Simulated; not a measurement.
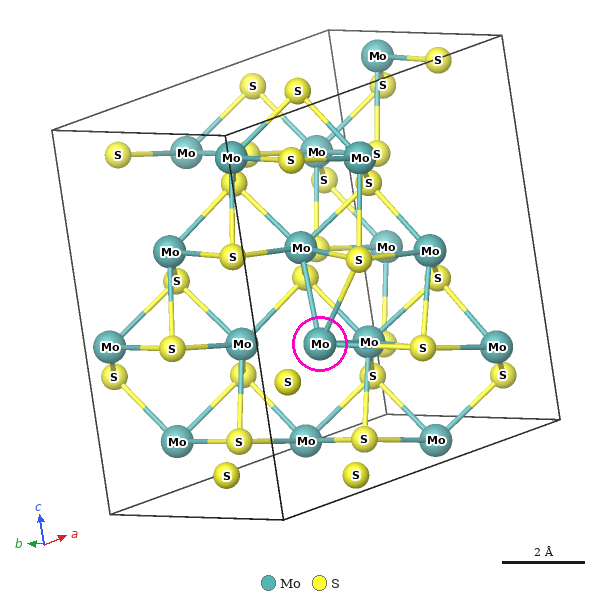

The structure above is drawn in ball-and-stick style and viewed from a general direction. The frame is the supercell; atoms at its boundary are shown with their periodic copies. The host is MoS$_{2}$, in a cell of 39 sites, and the cell carries a charge of +1. A ring marks the defect's site.

Describe the defect.

Molybdenum on a sulfur site (an antisite). It is bonded to two Mo and two S (about 2.6 Å to Mo, 2.5 Å to S). Some metal-metal contacts may not be counted.

Electronic-structure method: unnamed code, DFT PBE, scalar-relativistic, plane waves, PAW. Parameters: wavefunction cutoff 420 eV, 2×2×2 k-mesh, Gaussian smearing of 0.01 eV, collinear spins.

Does the defect carry a magnetic moment?

Yes, a net moment of 1.0 μB per cell in this solution.

The atoms were relaxed in the host's cell with DFT PBE, scalar-relativistic, plane waves, PAW.

Run time: the PBE relaxation behind this (39 atoms in its input) needed 18 min of wall time on 4 threads of Arm Neoverse V2, with a peak memory of 3.8 GiB. The machine was shared, and the program was a development build.
